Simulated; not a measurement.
## MgO2: single-point calculation

- system: MgO2 (3 atoms in the cell)
- method: DFT PBEsol, scalar-relativistic, plane waves, PAW, no spin polarisation

The structure derives from a Materials Project entry. It belongs to a series of runs on one base structure; here: all O atoms moved +0.113 Å, as atom 2 along Cartesian [1 1 0]. Figures and captions count atoms from 1; the log counts them from 0 in places.

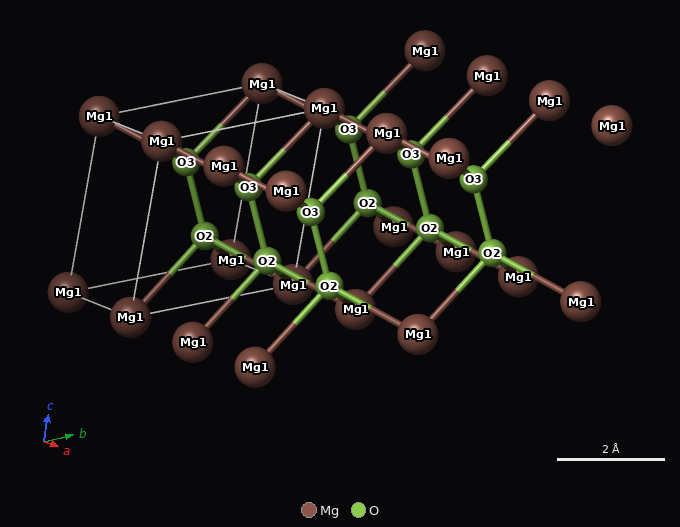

The input geometry (ball-and-stick view of the cell of the calculation, set on other vectors, repeated 3 × 2 × 1, seen slightly off an axis; atoms are numbered from 1 in the order of the input). An atom can appear more than once, as a periodic image. Near neighbours in the periodic cell (some may lie outside the picture): Mg has 6 O at 1.99 to 2.18 Å; O has 3 Mg at 1.99 to 2.18 Å and 1 O at 1.47 Å.

Key numbers

| quantity | value |
| --- | --- |
| outcome | converged |
| space group (tolerance 0.01 Å) | P1 (1) |
| electrons treated | 22 |
| free energy | −3033.6061 eV |
| Fermi energy | 8.035 eV |
| gap on the k-point mesh | 2.48 eV |
| pressure | 0.94 GPa |
| largest force (length of the vector) | 0.975 eV/Å |
| hardware | 1 thread of Intel Xeon (Sapphire Rapids), 32 GiB of memory available, shared host |
| wall time | 29 s |
| peak memory | 0.71 GiB |

The input
```yaml
crystal:
  lattice:
    - [1.5838234698, 0.9144209066, 3.457370625]
    - [-1.5838234698, 0.9144209066, 3.457370625]
    - [0.0, -1.8288418132, 3.457370625]
  atoms:
    - { symbol: Mg, position: [0.0, 0.0, 0.0] }
    - { symbol: O, position: [0.4687555669, 0.4185293174, 0.4001452341] }
    - { symbol: O, position: [0.6104688213, 0.5602425718, 0.5418584885] }
basis:
  ecutwfc: 420
kpoints:
  mp_grid: { grid: [12, 12, 12] }
hamiltonian:
  xc: pbesol
scf:
  occupations: { method: gaussian, width: 0.05 }
output:
  forces: true
  stress: true
  eigenvalues: true
  write_density: true
  write_potential: true
  elf: true
  volumetric_format: npy
```

Launched with:
```bash
dft run input.yaml --threads 1 --pin off --max-ram 2560MiB --backend cpu --events-out ev --progress --plain --runs-dir out
```

The program's output
```
Engine: dft, x86_64-unknown-linux-gnu
Pseudopotentials: kind: paw
Pseudopotential: Mg, paw, valence charge 10, recommended cutoff 420 eV (normal), Mg.paw
Pseudopotential: O, paw, valence charge 6, recommended cutoff 420 eV (normal), O.paw
Functional definition: PBEsol
  exchange = pbesol_x
  correlation = pbesol_c
Crystal: 3 atoms, lattice volume = 30.043 Å³
Basis set: ecut = 420 eV, 599 PW (Γ), exchange–correlation on 54×54×54 points (8 copies of the dense FFT grid, shifted against one another)
Bands: 15, of which v1, the nominal top of the filled ones, is band 11 counted from 1 (10 counted from 0)
Symmetry: 1 space group operations
Space group: P1 (ITA 1), of the structure as read, at distance tolerance 3.1e-5 Å
k-points: 868 of 1728 (time reversal used)
Non-local potential: Mg, projectors of the file, l = 0: 3, l = 1: 2, l = 2: 1
Non-local potential: O, projectors of the file, l = 0: 2, l = 1: 2, l = 2: 1
PAW form: soft (Blöchl's): semilocal exchange-correlation on the pseudo side does not see the compensation charge
PAW frozen core: Mg, regenerated for the run's functional, and the local potential with it (the file was generated under x = pbe(κ = 0.804, μ = 0.2195149727645171), c = pbe(β = 0.06672455060314922))
PAW frozen core: O, regenerated for the run's functional, and the local potential with it (the file was generated under x = pbe(κ = 0.804, μ = 0.2195149727645171), c = pbe(β = 0.06672455060314922))
PAW one-centre angular grid: Mg, 110 points (default); XC on 64 Gauss nodes
PAW one-centre angular grid: O, 110 points (default); XC on 64 Gauss nodes
Initial density: superposition of atomic densities (neutral atoms: chi_scale 0, normalization atom), corrected by the library's trained network
Initial wavefunctions: pseudopotential atomic-orbital guess
Functional: x = pbesol(κ = 0.804, μ = 0.12345679012345678), c = pbesol(β = 0.046)
SCF iter   1: F=—  HF=-3033.620748 eV  |F-HF|=—  |Δ(HF+E_count)|=         —  Δρ=1.37e-2  dr2=4.89e-2  ethr=1.77e-3  ⟨swp⟩=5.3  Hψ=69717  notcnv=0
preconditioner: auto → none  [insulator: Δε(μ)=2.473 eV  Ē_g=16.459 eV  σ=0.050 eV  W_gap=1.00  n_scr=8 (ndim 8)  ℏωp=25.3 eV  f_vac=0.035  D(μ)=0.00/eV (n_scr^D=0)  ε∞_Penn≈3.4]
SCF iter   2: F=—  HF=-3033.607161 eV  |F-HF|=—  |Δ(HF+E_count)|=   1.36e-2  Δρ=5.12e-3  dr2=4.06e-3  ethr=2.22e-4  ⟨swp⟩=2.0  Hψ=27807  notcnv=0
SCF iter   3: F=—  HF=-3033.605947 eV  |F-HF|=—  |Δ(HF+E_count)|=   1.21e-3  Δρ=1.43e-3  dr2=1.76e-4  ethr=1.84e-5  ⟨swp⟩=2.0  Hψ=20718  notcnv=0
SCF iter   4: F=—  HF=-3033.606070 eV  |F-HF|=—  |Δ(HF+E_count)|=   1.23e-4  Δρ=1.99e-4  dr2=3.59e-6  ethr=8.00e-7  ⟨swp⟩=2.1  Hψ=20795  notcnv=0
SCF iter   5: F=—  HF=-3033.606083 eV  |F-HF|=—  |Δ(HF+E_count)|=   1.25e-5  Δρ=7.37e-5  dr2=1.27e-6  ethr=1.63e-8  ⟨swp⟩=2.2  Hψ=18843  notcnv=0
SCF iter   6: F=-3033.606082 eV  HF=-3033.606082 eV  |F-HF|=1.49e-8  |Δ(HF+E_count)|=   2.89e-7  Δρ=1.78e-5  dr2=4.92e-8  ethr=4.55e-10  ⟨swp⟩=7.1  Hψ=80053  notcnv=0
SCF 1 converged in 6 iterations: F = -3033.606082 eV  dr2 = 4.92e-8
  greatest PAW one-centre occupation: 1.000 electrons in one spin orbital (limit 2), on the Mg atom at site 0 (counted from 0), in its partial waves of l = 0
```

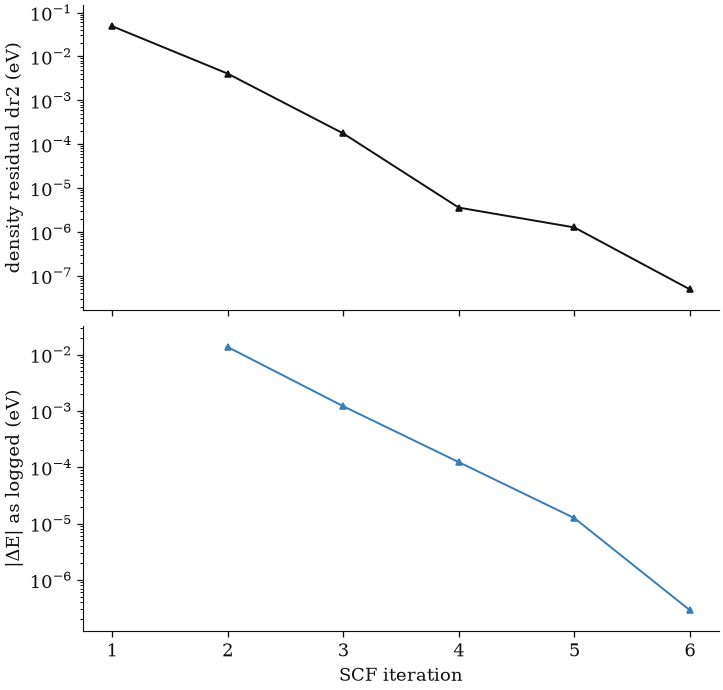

Convergence of the self-consistent field: density residual dr2 and size of the energy change against the SCF iteration. The residual falls at every step.

```
SCF converged after 6 iterations
Free energy (F): -3033.606082 eV
Harris-Foulkes:  -3033.606082 eV  (|F-HF|=1.49e-8)
Internal energy: -3033.606082 eV  (E = F + TS)
E sigma→0 (E₀):  -3033.606082 eV
Fermi energy:    8.034927 eV
--- Per-component energies (eV) ---
  E_band       = -345.928199
  E_kinetic    = 426.602796
  E_local      = -2118.992588  (includes V_loc(G=0)·N_el)
  E_nonlocal   = 192.891143
  E_hartree    = 737.304310
  E_xc         = -174.835606
  E_vxc        = -224.774590  (∫ρ·V_xc dr)
  E_paw        = -584.805328  (= ΣΔE_a)
  E_vpaw       = -96.270852  (= ΣTr[D̂ρ^β])
  E_aug_tail   = 0.004873  (compensation charges beyond the density's cutoff)
  E_ewald      = -1511.905121
  E_core_change = 0.129438  (= ΣΔE_core)
  E_smearing   = -0.000000  (= −TS)
  E_closure    = -0.000000  (closes the sum)
  Σ components = -3033.606082   (vs F -3033.606082, Δ=0.00e0)
--- Forces (eV/Å), atoms counted from 1 ---
  atom   1  Mg     0.68927344     0.68909435    -0.01765891
  atom   2  O     -0.44323612    -0.34471286     0.10668337
  atom   3  O     -0.24604291    -0.34438978    -0.08935667
  max |Σ_I F_I| component: 3.32e-4 eV/Å
--- Stress (GPa, compression-positive) ---
        1.000891       0.415795      -1.017485
        0.415795       0.984236      -0.002805
       -1.017486      -0.002805       0.821858
  P = ⅓ Tr σ = 0.9357 GPa (9.357 kbar)
--- Band table (eV; the first three rows and the last of 868) ---
  k-point 0: bands = ["-66.2413", "-33.2028", "-33.1770", "-33.1735", "-14.8516", "-7.7014", "-1.2208", "3.2697", "3.2765", "5.9451", "5.9577", "11.3854", "11.8375", "19.0409", "20.7110"]
  k-point 1: bands = ["-66.2411", "-33.2024", "-33.1790", "-33.1749", "-14.8169", "-7.7239", "-1.1664", "3.0667", "3.2488", "5.8917", "5.9235", "11.5538", "11.9468", "19.0516", "20.7920"]
  k-point 2: bands = ["-66.2406", "-33.2014", "-33.1860", "-33.1771", "-14.7206", "-7.7851", "-1.0157", "2.5398", "3.1799", "5.7659", "5.8364", "11.6545", "12.5452", "19.0721", "19.7025"]
  k-point 867: bands = ["-66.2411", "-33.2079", "-33.1771", "-33.1737", "-14.3313", "-9.4631", "1.6525", "2.7394", "2.7564", "6.7882", "6.7959", "9.2739", "11.6641", "16.3685", "21.0798"]
```

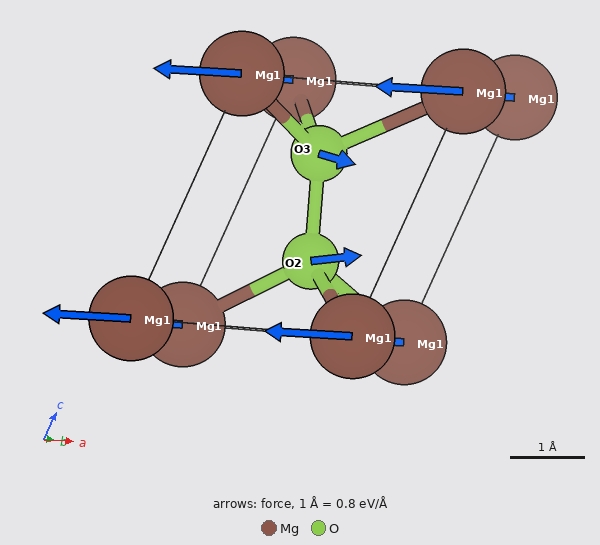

Forces on the atoms as blue arrows (ball-and-stick view of the cell of the calculation, set on other vectors, seen at an oblique angle; atoms are numbered from 1 in the order of the input). The largest act on Mg1 (0.97 eV/Å); O2 (0.57 eV/Å); O3 (0.43 eV/Å). The geometry is not a stationary point of this energy.

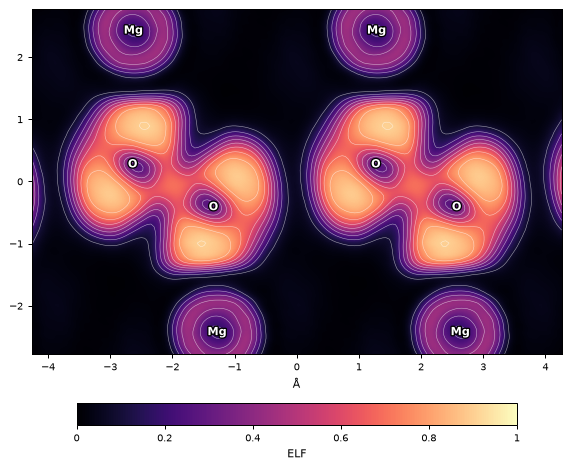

ELF on the (11̄0) plane of the conventional cell. O–O (1.47 Å): the ELF peaks at about 0.70 between the atoms. Mg–O (2.01 Å): the ELF is about 0.35 at the midpoint. Mg–O (2.15 Å): the ELF is about 0.35 at the midpoint (a largely ionic contact). In a PAW calculation such maps are meaningful between the atoms, not at the nuclei.

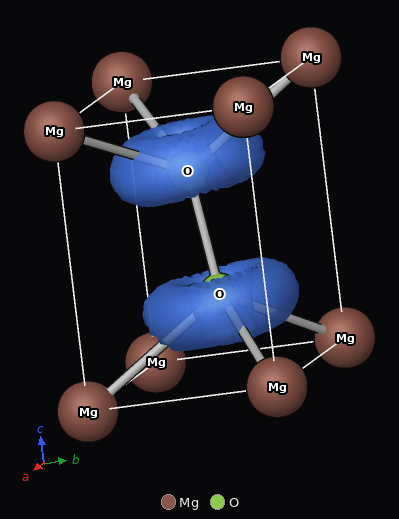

Isosurface of the electron localisation function at 0.8 (blue), seen slightly off an axis. Only the valence region is drawn (cores and ρ < 0.01 e/Å³ removed). Sticks mark near contacts. The outline is the cell set on symmetry axes. Profiles from the grid: O–O (1.47 Å): the ELF peaks at about 0.70 between the atoms. Mg–O (1.99 Å): the ELF is about 0.35 at the midpoint.
